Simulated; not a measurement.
# What a change does: single-point calculation on Ta$_{12}$O

System: Ta$_{12}$O (slab, 13 atoms in the cell).
Method of run A: DFT PBE+D3(BJ), scalar-relativistic, plane waves, PAW, PAW set soft_1, no spin polarisation.

The structure derives from an entry of the Crystallography Open Database. Text and figures count atoms from 1; the logs count them from 0 in places.

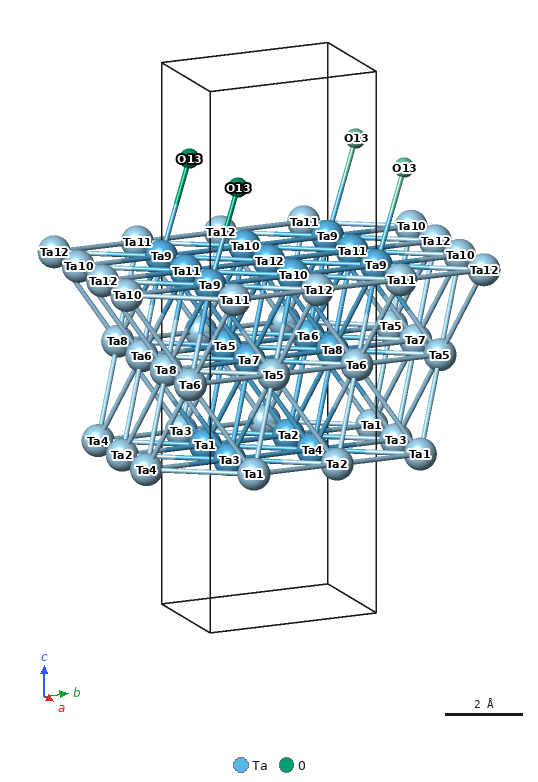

Fig. 1: The structure as given in the input (ball-and-stick view of the cell of the calculation, with the vacuum cut short, seen slightly off an axis; neighbours outside the cell are drawn fainter; atoms are numbered from 1 in the order of the input). An atom can appear more than once, as a periodic image.

## The input, run A
```yaml
crystal:
  lattice:
    - [5.9135916889, 0.0, 0.0]
    - [-2.9567958445, 5.1213206302, 0.0]
    - [0.0, 0.0, 22.1284273952]
  atoms:
    - { symbol: Ta, position: [0.3333333333, 0.1666666667, 0.1807629584] }
    - { symbol: Ta, position: [0.3333333333, 0.6666666667, 0.1807629584] }
    - { symbol: Ta, position: [0.8333333333, 0.1666666667, 0.1807629584] }
    - { symbol: Ta, position: [0.8333333333, 0.6666666667, 0.1807629584] }
    - { symbol: Ta, position: [0.1666666667, 0.3333333333, 0.2898630609] }
    - { symbol: Ta, position: [0.1666666667, 0.8333333333, 0.2898630609] }
    - { symbol: Ta, position: [0.6666666667, 0.3333333333, 0.2898630609] }
    - { symbol: Ta, position: [0.6666666667, 0.8333333333, 0.2898630609] }
    - { symbol: Ta, position: [0.0, 0.0, 0.3989631634] }
    - { symbol: Ta, position: [0.0, 0.5, 0.3989631634] }
    - { symbol: Ta, position: [0.5, 0.0, 0.3989631634] }
    - { symbol: Ta, position: [0.5, 0.5, 0.3989631634] }
    - { symbol: O, position: [0.0, 0.1666666667, 0.5119400124] }
basis:
  ecutwfc: 420
kpoints:
  mp_grid: { grid: [6, 6, 1] }
hamiltonian:
  xc: pbe
  pseudopotentials: { kind: paw, paw: { folder: soft_1 } }
  dispersion: d3bj
scf:
  occupations: { method: gaussian, width: 0.1 }
output:
  forces: true
  eigenvalues: true
efield:
  axis: 3
  dipole_correction: true
  ramp_width: 0.04
```

Launched with:
```bash
dft run input.yaml --threads 2 --pin off --max-ram 6144MiB --backend cpu --events-out ev --progress --plain --runs-dir out
```

Hardware: 2 threads of Arm Neoverse N1, 98 GiB of memory available, shared host.

## Output, shortened to warnings, some set-up lines, iterations and results (run A)
```
Basis set: ecut = 420 eV, 13081 PW (Γ), exchange–correlation on 80×80×300 points (8 copies of the dense FFT grid, shifted against one another)
Symmetry: 1 space group operations
k-points: 20 of 36 (time reversal used)
Initial density: superposition of atomic densities (neutral atoms: chi_scale 0, normalization atom)
[...]
SCF iter   1: F=—  HF=-119764.929945 eV  |F-HF|=—  |Δ(HF+E_count)|=         —  Δρ=5.22e-2  dr2=7.55e1  ethr=3.10e-3  p=0.000 e·Å  D=1.54e-6 V/Å  ΔV_dip=-0.00 eV  …
SCF iter   2: F=—  HF=-119784.902366 eV  |F-HF|=—  |Δ(HF+E_count)|=    2.00e1  Δρ=1.25e-1  dr2=2.99e2  ethr=3.10e-3  p=-0.988 e·Å  D=-2.67e-1 V/Å  ΔV_dip=5.90 eV  …
SCF iter   3: F=—  HF=-119759.228682 eV  |F-HF|=—  |Δ(HF+E_count)|=    2.57e1  Δρ=3.97e-2  dr2=2.05e1  ethr=3.10e-3  p=-0.091 e·Å  D=-2.47e-2 V/Å  ΔV_dip=0.55 eV  …
SCF iter   4: F=—  HF=-119756.831344 eV  |F-HF|=—  |Δ(HF+E_count)|=    2.40e0  Δρ=1.10e-2  dr2=3.36e0  ethr=3.10e-3  p=-0.261 e·Å  D=-7.05e-2 V/Å  ΔV_dip=1.56 eV  …
SCF iter   5: F=—  HF=-119756.862434 eV  |F-HF|=—  |Δ(HF+E_count)|=   3.11e-2  Δρ=2.45e-2  dr2=1.15e1  ethr=2.08e-3  p=-0.397 e·Å  D=-1.07e-1 V/Å  ΔV_dip=2.37 eV  …
[... 6 lines ...]
SCF iter  12: F=—  HF=-119756.661312 eV  |F-HF|=—  |Δ(HF+E_count)|=   2.77e-5  Δρ=7.70e-5  dr2=1.02e-4  ethr=6.23e-7  p=-0.393 e·Å  D=-1.06e-1 V/Å  ΔV_dip=2.35 eV  …
SCF iter  13: F=—  HF=-119756.661299 eV  |F-HF|=—  |Δ(HF+E_count)|=   1.25e-5  Δρ=5.50e-5  dr2=5.58e-5  ethr=6.33e-8  p=-0.393 e·Å  D=-1.06e-1 V/Å  ΔV_dip=2.35 eV  …
SCF iter  14: F=—  HF=-119756.661477 eV  |F-HF|=—  |Δ(HF+E_count)|=   1.78e-4  Δρ=1.22e-5  dr2=2.65e-6  ethr=3.44e-8  p=-0.393 e·Å  D=-1.06e-1 V/Å  ΔV_dip=2.35 eV  …
SCF iter  15: F=-119756.661477 eV  HF=-119756.661477 eV  |F-HF|=9.55e-9  |Δ(HF+E_count)|=   1.51e-8  Δρ=1.20e-6  dr2=2.21e-8  ethr=6.17e-11  p=-0.393 e·Å  D=-1.06e-1 V/Å  …
SCF 1 converged in 15 iterations: F = -119756.661477 eV  dr2 = 2.21e-8
SCF converged after 15 iterations
Free energy (F): -119756.661477 eV
Harris-Foulkes:  -119756.661477 eV  (|F-HF|=9.55e-9)
Internal energy: -119756.548187 eV  (E = F + TS)
E sigma→0 (E₀):  -119756.604832 eV
Entropy (-TS):   -0.113290 eV (-8.715 meV/atom)
Fermi energy:    2.402805 eV
Dipole field:    D = -0.106135 V/Å  (p = -0.393081 e·Å, saw-weighted, corrected)
Work function:   Φ+ = 7.0178 eV   Φ− = 4.6692 eV
Levels:          The Fermi level and band energies are counted from a zero that moves with the ramp; work functions are not
--- Per-component energies (eV) ---
  E_band       = -3863.155111
  E_kinetic    = 4849.094794
  E_local      = -133313.229837  (includes V_loc(G=0)·N_el)
  E_nonlocal   = -79.993850
  E_hartree    = 64420.314247
  E_xc         = -3906.020157
  E_vxc        = -2867.177782  (∫ρ·V_xc dr)
  E_paw        = -99813.598386  (= ΣΔE_a)
  E_vpaw       = -1274.126576  (= ΣTr[D̂ρ^β])
  E_aug_tail   = 0.001792  (compensation charges beyond the density's cutoff)
  E_efield     = 0.020860  (sawtooth field / dipole correction)
  E_vefield    = -18.321272  (∫n·V_field dr)
  E_ewald      = 48092.010947
  E_disp       = -5.148595  (pairwise vdW)
  E_smearing   = -0.113290  (= −TS)
  E_closure    = 0.000000  (closes the sum)
  Σ components = -119756.661477   (vs F -119756.661477, Δ=0.00e0)
--- Forces (eV/Å), atoms counted from 1 ---
  atom   1  Ta    -0.00940164    -0.05266693    -0.10352805
  atom   2  Ta    -0.02108608     0.03177338    -0.13405853
  atom   3  Ta     0.02017074    -0.02097567    -0.13622981
  atom   4  Ta     0.00458361     0.03793291    -0.12404347
  atom   5  Ta     0.00731843     0.07273149     0.04684559
  atom   6  Ta     0.10570147     0.01116077    -0.16328471
  atom   7  Ta    -0.01852105    -0.02859147     0.09069815
  atom   8  Ta    -0.10897828    -0.00180496    -0.03705678
  atom   9  Ta    -0.03883636     0.22388968     3.70940420
  atom  10  Ta    -0.15363653     0.16300346     1.03866811
  atom  11  Ta    -0.23640615    -0.20492244     0.06828662
  atom  12  Ta     0.30255003     0.00754864     0.25264069
  atom  13  O      0.14653874    -0.23907897    -4.50835262
  max |Σ_I F_I| component: 1.06e-5 eV/Å
```

Run B used a changed input.

## The two runs side by side

| quantity | run A | run B |
| --- | --- | --- |
| outcome | converged | converged |
| free energy per atom (eV) | −9212.0509 | −9212.0421 |
| energy per atom, smearing taken to zero (eV) | −9212.0465 | −9212.0376 |
| gap on the mesh (eV) | 0.00 | 0.00 |
| work function (eV) | 7.02 | 7.09 |
| largest force (eV/Å) | 4.517 | 4.296 |
| SCF iterations | 15 | 15 |
| irreducible k-points | 20 | 7 |
| plane waves at Γ | 13081 | 13081 |
| wall time (shared host) | 2.5 min | 56 s |

What was changed in the input?

The change (lines with − go, lines with + come):
```diff
-    - { symbol: O, position: [0.0, 0.1666666667, 0.5119400124] }
+    - { symbol: O, position: [0.1666666667, 0.3333333333, 0.5119400124] }
```

With the same functional and potentials, run B lies 8.8 meV per atom higher. The largest force goes from 4.517 to 4.296 eV/Å. The work function goes from 7.02 to 7.09 eV. The number of SCF iterations is the same. The irreducible k-points go from 20 to 7. On the same kind of shared host run B took about 0.38 times as long.

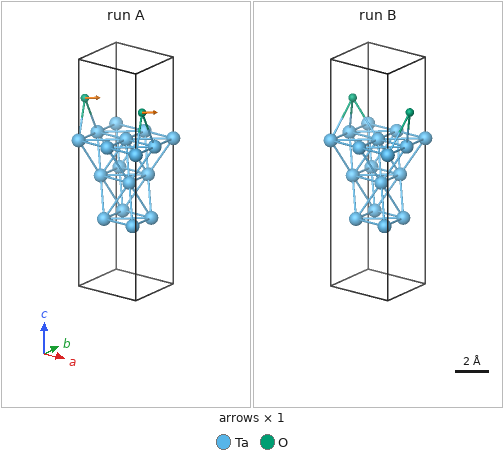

Fig. 2: The two input geometries at one scale (ball-and-stick view of the cell of the calculation, with the vacuum cut short, seen slightly off an axis). The orange arrows on the first give the shifts of the atoms relative to the cell, at true length. The O atom moves most: 0.99 Å. Ta stays in place. The cell stays as it was. Among the contacts that change: O–Ta 3.612 → 3.027 Å, O–Ta 2.687 → 3.027 Å, O–Ta 3.184 → 3.027 Å.

## Output, shortened to warnings, some set-up lines, iterations and results (run B)
```
Basis set: ecut = 420 eV, 13081 PW (Γ), exchange–correlation on 80×80×300 points (8 copies of the dense FFT grid, shifted against one another)
Symmetry: 6 space group operations
k-points: 7 of 36 (time reversal used)
Initial density: superposition of atomic densities (neutral atoms: chi_scale 0, normalization atom)
[...]
SCF iter   1: F=—  HF=-119764.833291 eV  |F-HF|=—  |Δ(HF+E_count)|=         —  Δρ=5.22e-2  dr2=7.54e1  ethr=3.10e-3  p=0.000 e·Å  D=1.54e-6 V/Å  ΔV_dip=-0.00 eV  …
SCF iter   2: F=—  HF=-119789.232500 eV  |F-HF|=—  |Δ(HF+E_count)|=    2.44e1  Δρ=1.27e-1  dr2=3.15e2  ethr=3.10e-3  p=-1.072 e·Å  D=-2.89e-1 V/Å  ΔV_dip=6.40 eV  …
SCF iter   3: F=—  HF=-119758.868614 eV  |F-HF|=—  |Δ(HF+E_count)|=    3.04e1  Δρ=3.77e-2  dr2=1.84e1  ethr=3.10e-3  p=-0.109 e·Å  D=-2.95e-2 V/Å  ΔV_dip=0.65 eV  …
SCF iter   4: F=—  HF=-119756.666646 eV  |F-HF|=—  |Δ(HF+E_count)|=    2.20e0  Δρ=9.75e-3  dr2=2.47e0  ethr=3.10e-3  p=-0.287 e·Å  D=-7.76e-2 V/Å  ΔV_dip=1.72 eV  …
SCF iter   5: F=—  HF=-119756.625670 eV  |F-HF|=—  |Δ(HF+E_count)|=   4.10e-2  Δρ=1.68e-2  dr2=6.44e0  ethr=1.53e-3  p=-0.398 e·Å  D=-1.08e-1 V/Å  ΔV_dip=2.38 eV  …
[... 6 lines ...]
SCF iter  12: F=—  HF=-119756.546560 eV  |F-HF|=—  |Δ(HF+E_count)|=   1.04e-5  Δρ=1.61e-4  dr2=3.57e-4  ethr=4.35e-7  p=-0.405 e·Å  D=-1.09e-1 V/Å  ΔV_dip=2.42 eV  …
SCF iter  13: F=—  HF=-119756.546563 eV  |F-HF|=—  |Δ(HF+E_count)|=   3.05e-6  Δρ=4.17e-5  dr2=2.26e-5  ethr=2.20e-7  p=-0.406 e·Å  D=-1.10e-1 V/Å  ΔV_dip=2.42 eV  …
SCF iter  14: F=—  HF=-119756.546745 eV  |F-HF|=—  |Δ(HF+E_count)|=   1.82e-4  Δρ=3.04e-6  dr2=8.65e-8  ethr=6.17e-11  p=-0.406 e·Å  D=-1.10e-1 V/Å  ΔV_dip=2.43 eV  …
SCF iter  15: F=-119756.546745 eV  HF=-119756.546745 eV  |F-HF|=1.77e-8  |Δ(HF+E_count)|=   3.41e-8  Δρ=8.18e-7  dr2=9.93e-9  ethr=5.34e-11  p=-0.406 e·Å  D=-1.10e-1 V/Å  …
SCF 1 converged in 15 iterations: F = -119756.546745 eV  dr2 = 9.93e-9
SCF converged after 15 iterations
Free energy (F): -119756.546745 eV
Harris-Foulkes:  -119756.546745 eV  (|F-HF|=1.77e-8)
Internal energy: -119756.430504 eV  (E = F + TS)
E sigma→0 (E₀):  -119756.488625 eV
Entropy (-TS):   -0.116241 eV (-8.942 meV/atom)
Fermi energy:    2.373642 eV
Dipole field:    D = -0.109600 V/Å  (p = -0.405913 e·Å, saw-weighted, corrected)
Work function:   Φ+ = 7.0929 eV   Φ− = 4.6676 eV
Levels:          The Fermi level and band energies are counted from a zero that moves with the ramp; work functions are not
--- Per-component energies (eV) ---
  E_band       = -3867.253375
  E_kinetic    = 4848.904118
  E_local      = -133304.527896  (includes V_loc(G=0)·N_el)
  E_nonlocal   = -80.029449
  E_hartree    = 64414.183859
  E_xc         = -3905.889047
  E_vxc        = -2867.012528  (∫ρ·V_xc dr)
  E_paw        = -99813.544967  (= ΣΔE_a)
  E_vpaw       = -1274.053227  (= ΣTr[D̂ρ^β])
  E_aug_tail   = 0.001778  (compensation charges beyond the density's cutoff)
  E_efield     = 0.022244  (sawtooth field / dipole correction)
  E_vefield    = -18.917937  (∫n·V_field dr)
  E_ewald      = 48089.599703
  E_disp       = -5.150848  (pairwise vdW)
  E_smearing   = -0.116241  (= −TS)
  E_closure    = -0.000000  (closes the sum)
  Σ components = -119756.546745   (vs F -119756.546745, Δ=0.00e0)
--- Forces (eV/Å), atoms counted from 1 ---
  atom   1  Ta     0.04411136    -0.02546770    -0.12120056
  atom   2  Ta    -0.00000000     0.05093541    -0.12120056
  atom   3  Ta    -0.04411136    -0.02546770    -0.12120056
  atom   4  Ta    -0.00000000    -0.00000000    -0.13358530
  atom   5  Ta     0.00000000     0.00000000     0.14838024
  atom   6  Ta     0.06820756     0.03937966    -0.05911903
  atom   7  Ta     0.00000000    -0.07875931    -0.05911903
  atom   8  Ta    -0.06820756     0.03937966    -0.05911903
  atom   9  Ta    -0.00000000     0.00309916     1.70079790
  atom  10  Ta     0.00268395    -0.00154958     1.70079790
  atom  11  Ta     0.00000000     0.00000000    -0.27988495
  atom  12  Ta    -0.00268395    -0.00154958     1.70079790
  atom  13  O     -0.00000000    -0.00000000    -4.29633305
  max |Σ_I F_I| component: 1.19e-5 eV/Å
```

For both runs: Spin–orbit coupling is left out, which matters for Ta.
